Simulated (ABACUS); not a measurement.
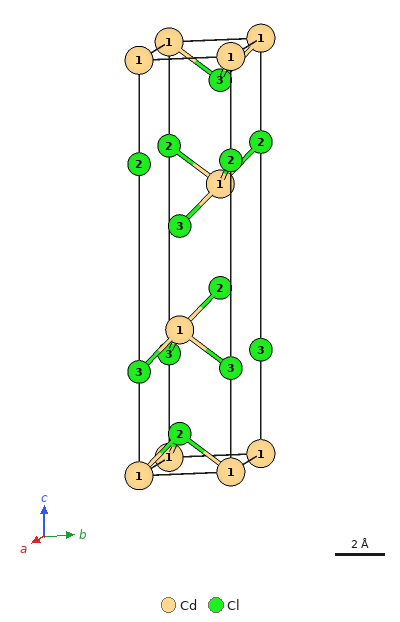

*The structure (ball-and-stick view of the cell 3 times as large as that of the calculation, set on its symmetry axes, seen at an oblique angle; atoms are numbered from 1 in the order of the input). An atom can appear more than once, as a periodic image.*

# Band-structure run of CdCl₂ (part 1 of 2)

The run: band-structure run of CdCl₂ (R-3m, 3 atoms in the cell). Method and program: Kohn-Sham DFT of a periodic cell, LDA, GBRV ultrasoft 1.5 LDA, no spin polarisation (ABACUS 3.10.1).

The structure derives from an entry of the Crystallography Open Database.

## Input
```
INPUT_PARAMETERS
suffix              CdCl2
calculation         scf
basis_type          pw
pseudo_dir          ./
symmetry            1
dft_functional      pz
ecutwfc             40
pseudo_rcut         10
nspin               1
nbands              23
ks_solver           dav
smearing_method     fd
smearing_sigma      0.00367493
scf_thr             1e-08
scf_nmax            100
mixing_type         broyden
mixing_beta         0.7
cal_force           1
cal_stress          1
ecutrho             320
out_chg             1
kpar                4
```

## File STRU
```
ATOMIC_SPECIES
Cd 112.4140 cd_lda_v1.uspp.F.UPF
Cl 35.4500 cl_lda_v1.4.uspp.F.UPF

LATTICE_CONSTANT
1.8897261246

LATTICE_VECTORS
1.9250000000 1.1113992682 5.8200000000
-1.9250000000 1.1113992682 5.8200000000
0.0000000000 -2.2227985364 5.8200000000

ATOMIC_POSITIONS
Direct

Cd
0.0
1
0.0000000000 0.0000000000 0.0000000000 1 1 1

Cl
0.0
2
0.7500000000 0.7500000000 0.7500000000 1 1 1
0.2500000000 0.2500000000 0.2500000000 1 1 1
```

## File KPT
```
K_POINTS
0
Gamma
6 6 6 0 0 0
```

Machine: 4 threads of Intel Xeon @ 2.50GHz (Skylake/Cascade Lake), 189 GiB of memory available, shared host.

Launched with:
```bash
OMP_NUM_THREADS=1 mpirun -np 4 abacus > log
```

## Output
```
ABACUS v3.10.1

               Atomic-orbital Based Ab-initio Computation at UStc

 ------------------------------------------------------------------------------------

 READING GENERAL INFORMATION
                           global_out_dir = OUT.CdCl2/
                           global_in_card = INPUT
                               pseudo_dir = ./
                              orbital_dir =
                                    DSIZE = 4
                                    GSIZE = 1

 READING UNITCELL INFORMATION
                                    ntype = 2
                  lattice constant (Bohr) = 1.88973
              lattice constant (Angstrom) = 1

 READING ATOM TYPE 1
                               atom label = Cd
                      L=0, number of zeta = 1
                      L=1, number of zeta = 1
                      L=2, number of zeta = 1
             number of atom for this type = 1

 READING ATOM TYPE 2
                               atom label = Cl
                      L=0, number of zeta = 1
                      L=1, number of zeta = 1
                      L=2, number of zeta = 1
             number of atom for this type = 2

                        TOTAL ATOM NUMBER = 3
DIRECT COORDINATES
    atom                   x                   y                   z     mag                  vx                  vy                  vz
taud_Cd1            0.0000000000        0.0000000000        0.0000000000  0.0000        0.0000000000        0.0000000000        0.0000000000
taud_Cl1            0.7500000000        0.7500000000        0.7500000000  0.0000        0.0000000000        0.0000000000        0.0000000000
taud_Cl2            0.2500000000        0.2500000000        0.2500000000  0.0000        0.0000000000        0.0000000000        0.0000000000

                          Volume (Bohr^3) = 504.164
                             Volume (A^3) = 74.7093

 Lattice vectors: (Cartesian coordinate: in unit of a_0)
               +1.925             +1.1114               +5.82
               -1.925             +1.1114               +5.82
                   +0             -2.2228               +5.82
 Reciprocal vectors: (Cartesian coordinate: in unit of 2 pi/a_0)
             +0.25974           +0.149961          +0.0572738
             -0.25974           +0.149961          +0.0572738
                   +0           -0.299922          +0.0572738
 The esolver type has been set to : ksdft_pw

                PAO radial cut off (Bohr) = 10

 Read in pseudopotential file is cd_lda_v1.uspp.F.UPF
                     pseudopotential type = US
          exchange-correlation functional = PZ
                 nonlocal core correction = 1
                        valence electrons = 12
                                     lmax = 2
                           number of zeta = 3
                     number of projectors = 6
                           L of projector = 0
                           L of projector = 0
                           L of projector = 1
                           L of projector = 1
                           L of projector = 2
                           L of projector = 2
                PAO radial cut off (Bohr) = 10

 Read in pseudopotential file is cl_lda_v1.4.uspp.F.UPF
                     pseudopotential type = US
          exchange-correlation functional = PZ
                 nonlocal core correction = 1
                        valence electrons = 7
                                     lmax = 2
                           number of zeta = 2
                     number of projectors = 6
                           L of projector = 0
                           L of projector = 0
                           L of projector = 1
                           L of projector = 1
                           L of projector = 2
                           L of projector = 2
     initial pseudo atomic orbital number = 17

 SETUP THE ELECTRONS NUMBER
            electron number of element Cd = 12
      total electron number of element Cd = 12
            electron number of element Cl = 7
      total electron number of element Cl = 14
            AUTOSET number of electrons:  = 26
                           occupied bands = 13
                                   NBANDS = 23
                                   NLOCAL = 27

 SETUP THE PLANE WAVE BASIS
 energy cutoff for charge/potential (unit:Ry) = 160
            fft grid for charge/potential = [ 48, 48, 48 ]
                        fft grid division = [ 1, 1, 1 ]
        big fft grid for charge/potential = [ 72, 72, 72 ]
                                     nbxx = 373248
                                     nrxx = 110592

 SETUP PLANE WAVES FOR CHARGE/POTENTIAL
                    number of plane waves = 17217
                         number of sticks = 1031

 PARALLEL PW FOR CHARGE/POTENTIAL
     PROC   COLUMNS(POT)             PW
        1           1031          17217
 --------------- sum -------------------
        1           1031          17217
                            number of |g| = 1371
                                  max |g| = 14.4548
                                  min |g| = 0

 energy cutoff for dense charge/potential (unit:Ry) = 320
      fft grid for dense charge/potential = [ 72, 72, 72 ]
                                     nrxx = 373248

 SETUP PLANE WAVES FOR dense CHARGE/POTENTIAL
                    number of plane waves = 48879
                         number of sticks = 2075

 PARALLEL PW FOR dense CHARGE/POTENTIAL
     PROC   COLUMNS(POT)             PW
        1           2075          48879
 --------------- sum -------------------
        1           2075          48879
                            number of |g| = 3537
                                  max |g| = 28.9386
                                  min |g| = 0

----------- Double Check Mixing Parameters Begin ------------
mixing_type: broyden
mixing_beta: 0.7
mixing_gg0: 1
mixing_gg0_min: 0.1
mixing_ndim: 8
----------- Double Check Mixing Parameters End ------------

 LATTICE VECTORS: (CARTESIAN COORDINATE: IN UNIT OF A0)
               +1.925             +1.1114               +5.82
               -1.925             +1.1114               +5.82
                   +0             -2.2228               +5.82
                       right hand lattice = 1
                                   NORM_A = 6.23003
                                   NORM_B = 6.23003
                                   NORM_C = 6.23003
                           ALPHA (DEGREE) = 35.9964
                           BETA  (DEGREE) = 35.9964
                           GAMMA (DEGREE) = 35.9964

 The lattice vectors have been changed (STRU_SIMPLE.cif)

(for optimal symmetric configuration:)
                             BRAVAIS TYPE = 7
                     BRAVAIS LATTICE NAME = 07. Rhombohedral (Trigonal) cell
                                    ibrav = 7
                                    IBRAV = 7
                                  BRAVAIS = TRIGONAL (RHOMBOEDRIC) CELL
                       LATTICE CONSTANT A = 6.23003
                               COS(ALPHA) = 0.809054
Original cell was already a primitive cell.
                        ROTATION MATRICES = 12
              PURE POINT GROUP OPERATIONS = 12
                   SPACE GROUP OPERATIONS = 12
                                       C2 = 3
                                       C3 = 2
                                       C4 = 0
                                       C6 = 0
                                       S1 = 3
                                       S3 = 0
                                       S4 = 0
                                       S6 = 2
                              POINT GROUP = D_3d
                                       C2 = 3
                                       C3 = 2
                                       C4 = 0
                                       C6 = 0
                                       S1 = 3
                                       S3 = 0
                                       S4 = 0
                                       S6 = 2
               POINT GROUP IN SPACE GROUP = D_3d

 SETUP K-POINTS
                                    nspin = 1
                   Input type of k points = Monkhorst-Pack(Gamma)
                                   nkstot = 216
                       right hand lattice = 1
(for reciprocal lattice: )
                             BRAVAIS TYPE = 7
                     BRAVAIS LATTICE NAME = 07. Rhombohedral (Trigonal) cell
                                    ibrav = 7
                       right hand lattice = 1
(for k-lattice: )
                             BRAVAIS TYPE = 7
                     BRAVAIS LATTICE NAME = 07. Rhombohedral (Trigonal) cell
                                    ibrav = 7
                       right hand lattice = 1
                        ROTATION MATRICES = 12
                               nkstot_ibz = 32
K-POINTS REDUCTION ACCORDING TO SYMMETRY
     IBZ    DIRECT_X    DIRECT_Y    DIRECT_Z  WEIGHT  ibz2bz
       1  0.00000000  0.00000000  0.00000000  0.0046       0
       2  0.16666667  0.00000000  0.00000000  0.0278       1
       3  0.33333333  0.00000000  0.00000000  0.0278       2
       4  0.50000000  0.00000000  0.00000000  0.0139       3
       5  0.16666667  0.16666667  0.00000000  0.0278       7
       6  0.33333333  0.16666667  0.00000000  0.0556       8
       7  0.50000000  0.16666667  0.00000000  0.0556       9
       8 -0.16666667  0.33333333  0.00000000  0.0556      10
       9 -0.16666667  0.16666667  0.00000000  0.0278      11
      10  0.33333333  0.33333333  0.00000000  0.0278      14
      11  0.50000000  0.33333333  0.00000000  0.0556      15
      12 -0.33333333  0.33333333  0.00000000  0.0278      16
      13  0.50000000  0.50000000  0.00000000  0.0139      21
      14  0.16666667  0.16666667  0.16666667  0.0093      43
      15  0.33333333  0.16666667  0.16666667  0.0278      44
      16  0.50000000  0.16666667  0.16666667  0.0278      45
      17 -0.33333333  0.16666667  0.16666667  0.0278      46
      18 -0.16666667  0.16666667  0.16666667  0.0278      47
      19  0.33333333  0.33333333  0.16666667  0.0278      50
      20  0.50000000  0.33333333  0.16666667  0.0556      51
      21 -0.33333333  0.16666667  0.33333333  0.0556      52
      22 -0.16666667  0.33333333  0.16666667  0.0556      53
      23  0.50000000  0.50000000  0.16666667  0.0278      57
      24  0.50000000  0.33333333 -0.16666667  0.0556      58
      25 -0.16666667  0.50000000  0.16666667  0.0278      59
      26  0.33333333  0.33333333 -0.16666667  0.0278      64
      27  0.33333333  0.33333333  0.33333333  0.0093      86
      28  0.50000000  0.33333333  0.33333333  0.0278      87
      29 -0.33333333  0.33333333  0.33333333  0.0278      88
      30  0.50000000  0.50000000  0.33333333  0.0278      93
[... 2 further k points ...]

                               nkstot now = 32
[... K-POINTS DIRECT COORDINATES: 32 rows ...]

           k-point number in this process = 8
       minimum distributed K point number = 8
[... stars of the k points ...]

[... K-POINTS CARTESIAN COORDINATES: 8 rows ...]

[... K-POINTS DIRECT COORDINATES: 8 rows ...]

 SETUP PLANE WAVES FOR WAVE FUNCTIONS
     energy cutoff for wavefunc (unit:Ry) = 40
              fft grid for wave functions = [ 48, 48, 48 ]
                    number of plane waves = 2663
                         number of sticks = 295

 PARALLEL PW FOR WAVE FUNCTIONS
     PROC   COLUMNS(POT)             PW
        1            295           2663
 --------------- sum -------------------
        1            295           2663

 SETUP NONLOCAL PSEUDOPOTENTIALS IN PLANE WAVE BASIS
 Cd non-local projectors:
 projector 1 L=0
 projector 2 L=0
 projector 3 L=1
 projector 4 L=1
 projector 5 L=2
 projector 6 L=2
 Cl non-local projectors:
 projector 1 L=0
 projector 2 L=0
 projector 3 L=1
 projector 4 L=1
 projector 5 L=2
 projector 6 L=2
      TOTAL NUMBER OF NONLOCAL PROJECTORS = 54

 Init Non-Local PseudoPotential table :
 Init Non-Local-Pseudopotential done.

                                     npwx = 2160

 Make real space PAO into reciprocal space.
       max mesh points in Pseudopotential = 767
     dq(describe PAO in reciprocal space) = 0.01
                                    max q = 763

 number of pseudo atomic orbitals for Cd is 3
WARNING: norm of atomic wavefunction # 2 of atomic type Cd is 0.999992, renormalized
WARNING: norm of atomic wavefunction # 3 of atomic type Cd is 0.999281, renormalized

 number of pseudo atomic orbitals for Cl is 2

 -------------------------------------------
 SELF-CONSISTENT
 -------------------------------------------
                                 init_chg = atomic

 PW ALGORITHM --------------- ION=   1  ELEC=   1--------------------------------

 Notice: Threshold on eigenvalues was too large.
 hsover_error=0.26 > DRHO=0.0373993
 Origin diag ethr = 0.01
 New diag ethr = 0.000143843

 Density error is 0.0373909816988
                          Error Threshold = 0.000143843469896
----------------------------------------------------------
     Energy           Rydberg                 eV
----------------------------------------------------------
 E_KohnSham     -181.3145978820      -2466.9116617739
 E_Harris       -182.3048990499      -2480.3854003930
 E_Fermi        0.3355734934         4.5657116081
----------------------------------------------------------

 PW ALGORITHM --------------- ION=   1  ELEC=   2--------------------------------

 Density error is 0.00582891169156
                          Error Threshold = 0.000143811468072
```
